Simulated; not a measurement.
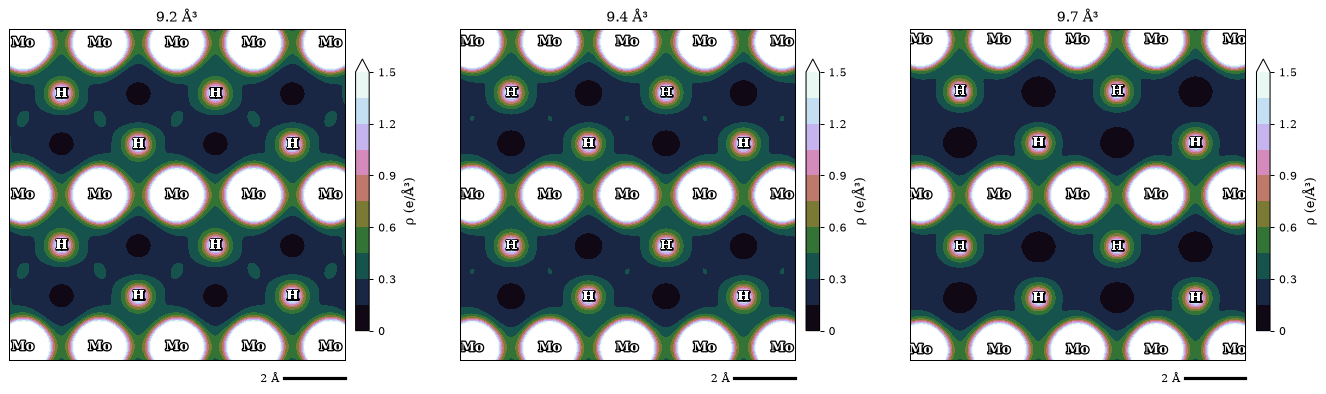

MoH. The valence pseudo-density of cells scaled evenly to different volumes (given per atom above each panel), on the (110) plane of each (indices in the axes of the cell below), at one length scale and on one colour scale.

A structure from a database of computed crystals, not necessarily the ambient phase.

All numbers below come from an electronic-structure code, Kohn-Sham DFT of a periodic cell, PBE, built-in PAW.

Core electrons are frozen (PAW), and the valence fields are smoothed inside the atomic spheres.

The largest cell:

```
CELL_PARAMETERS angstrom
2.94838 0.00000 0.00000
-1.47419 2.55337 0.00000
0.00000 0.00000 5.17382
ATOMIC_POSITIONS crystal
Mo 0.00000 0.00000 0.50000
Mo 0.00000 0.00000 0.00000
H 0.66667 0.33333 0.75000
H 0.33333 0.66667 0.25000
```

| volume (Å³/atom) | Mo–H contact in the plane (Å) | ρ at its midpoint (e/Å³) | pressure (GPa) | 
| --- | --- | --- | --- |
| 9.16 | 2.095 | 0.518 | 5.4 | 
| 9.36 | 2.110 | 0.501 | 0.9 | 
| 9.55 | 2.124 | ? | ? | 
| 9.74 | 2.138 | 0.469 | −7.0 | 

### Estimate the missing row, and compare with the calculation.

Over the known rows ln ρ falls by 2.32 per Å of Mo–H distance (a least-squares line), which gives 0.485 e/Å³ at 2.124 Å; the calculation gives 0.484 e/Å³. For the pressure, a straight line in volume between the neighbouring rows gives −3.1 GPa; the calculation gives −3.3.

Time and hardware: 4 timed runs behind this (PBE single point; inputs of 4 atoms) took 0.96 to 0.99 s of wall time each, on 2 threads of AMD EPYC 7R43 (Zen 3). Launch command: `dft run input.yaml --threads 2 --pin off --max-ram 5120MiB --backend cpu --events-out ev --progress --plain --runs-dir out`. The hosts were shared, so the times are rough. The program was a development build.
